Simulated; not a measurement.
## Electronic structure of Al₂O₃ in real space

Input

```
crystal:
  lattice:
    - [3.017482544, 0.0, 0.0]
    - [-1.508741272, 2.6132165386, 0.0]
    - [0.0, 0.0, 7.5746360022]
  atoms:
    - { symbol: Al, position: [0.0, 0.0, 0.277951] }
    - { symbol: Al, position: [0.0, 0.0, 0.722049] }
    - { symbol: O, position: [0.33333333, 0.66666667, 0.199454] }
    - { symbol: O, position: [0.66666667, 0.33333333, 0.800546] }
    - { symbol: O, position: [0.0, 0.0, 0.5] }
basis:
  ecutwfc: 420
kpoints:
  mp_grid: { grid: [12, 12, 4] }
hamiltonian:
  xc: pbesol
scf:
  occupations: { method: gaussian, width: 0.02 }
output:
  forces: true
  stress: true
  eigenvalues: true
  write_density: true
  write_potential: true
  elf: true
  volumetric_format: npy
relax:
  adjacent_minimum: "off"
  f_tol: 0.005
  max_steps: 80
  cell: { stress_tol: 0.05 }
```

Launched as:

```sh
dft run input.yaml --threads 1 --pin off --max-ram 2560MiB --backend cpu --events-out ev --progress --plain --runs-dir out
```

Below, planes, directions and counts refer to the conventional cell (a = 2.99 Å, b = 2.99 Å, c = 7.97 Å, α = 90.00°, β = 90.00°, γ = 120.00°).

The fields are those of the relaxed geometry.

Space group P-3m1; a structure from a database of computed crystals, not necessarily the ambient phase.

The calculation used DFT PBEsol, scalar-relativistic, plane waves, PAW.

In a PAW calculation such maps are meaningful between the atoms, not at the nuclei.

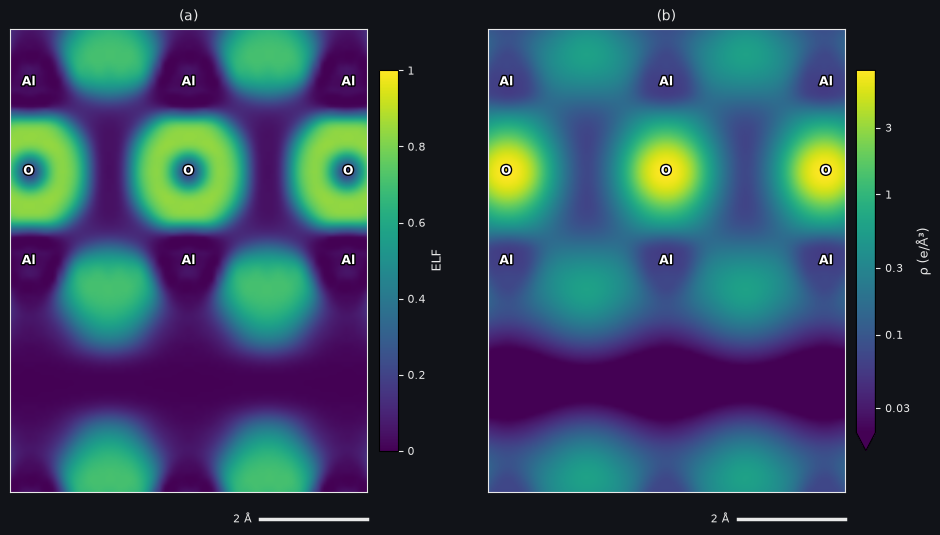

Figure 1. (a) ELF; (b) valence pseudo-density on the (010) plane of the conventional cell.

What do the fields say about this system?

Answer. Atoms in the plane: Al and O.
Atoms just off the plane (O, 0.9 Å away) can leave unmarked features too.
Al–O (1.67 Å): ρ is about 0.92 e/Å³ halfway; the ELF peaks at about 0.85 in the valence shell of O, 0.6 Å from its nucleus, and is about 0.80 at the midpoint.
Between the atoms the lowest density in this plane is 0.006 e/Å³.
The ELF also peaks beside O, away from the bonds: lone-pair regions.

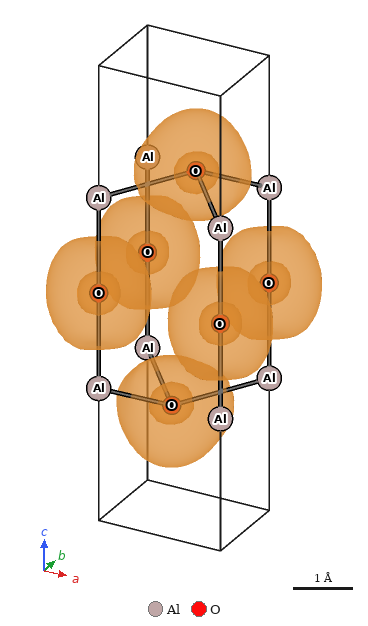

Figure 2. Isosurface of the electron localisation function at 0.7 (orange), seen slightly off an axis. Core shells and regions of very low density are left out. Sticks mark near contacts.

What do the ELF domains correspond to?

Answer. The surface consists of three regions on O in which the atom's valence shell and bonds are merged, counted in one cell of 5 atoms. Regions shared between cells count once. Profiles from the grid: Al–O (1.82 Å): the ELF peaks at about 0.85 in the valence shell of O, 0.7 Å from its nucleus, and is about 0.85 at the midpoint.

Does the calculation make it a metal, or give it a gap?

Answer. It is gapped, with a Kohn–Sham gap of 2.4 eV on the k-point mesh (the band edges may lie off the mesh, which would make the gap smaller).

Time and hardware: the PBEsol cell relaxation behind this (5 atoms in its input) needed 68 s on one thread of Arm Neoverse V2, with a peak memory of 0.36 GiB. The host was shared, so the time is rough. The program was a development build.
